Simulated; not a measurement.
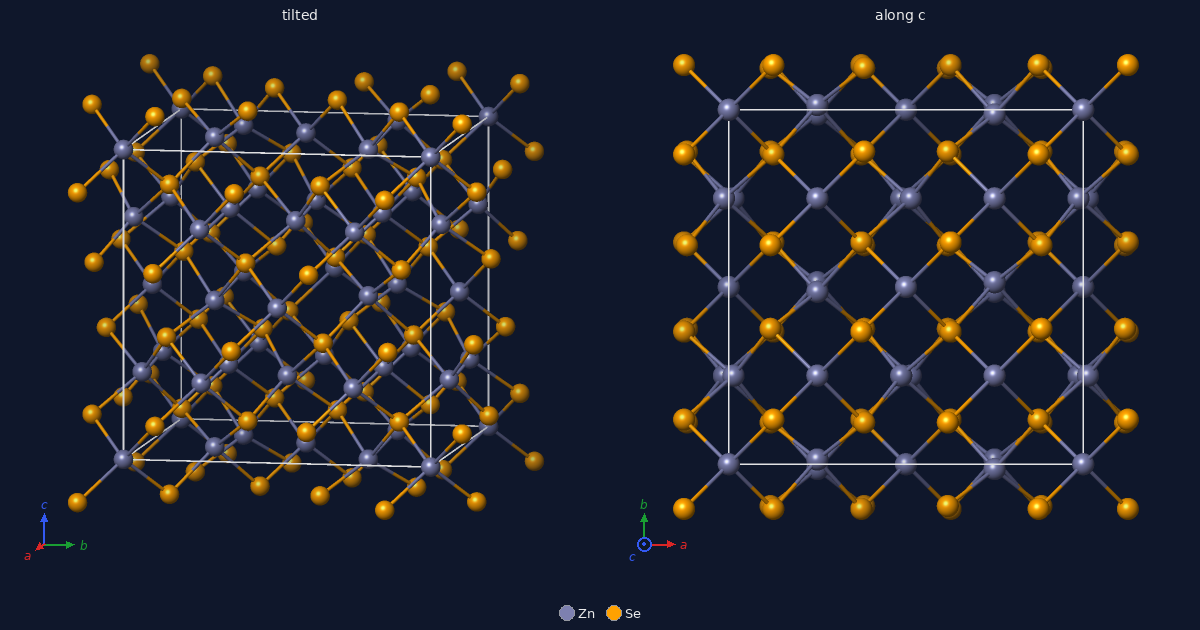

An orthographic ball-and-stick view of the structure, slightly off an axis and along the c axis. Thin lines show the conventional unit cell, with boundary atoms drawn in all their periodic places. Some atoms of the next cells are drawn as well.

Sticks mark Se–Zn up to 3.07 Å (cut-off distances).

The composition is Zn$_{7}$Se$_{8}$.

### What are the neighbours of Zn?

Four Se in a distorted tetrahedral arrangement.

### Does the bonding give isolated units, chains, sheets or a framework?

The bonds build a three-dimensional framework.

The structure was taken from a structure listed in the Materials Project, repeated into a supercell with a point defect put in. Earlier steps of the study may have refined or changed the cell and positions. A calculation with the program used it as input.

Cost: the PBEsol path search behind this (15 atoms in its input) took 4.5 min of wall time on 4 threads of Arm Neoverse V2, with a peak memory of 1.9 GiB. The host was shared with other jobs. The program was a development build.
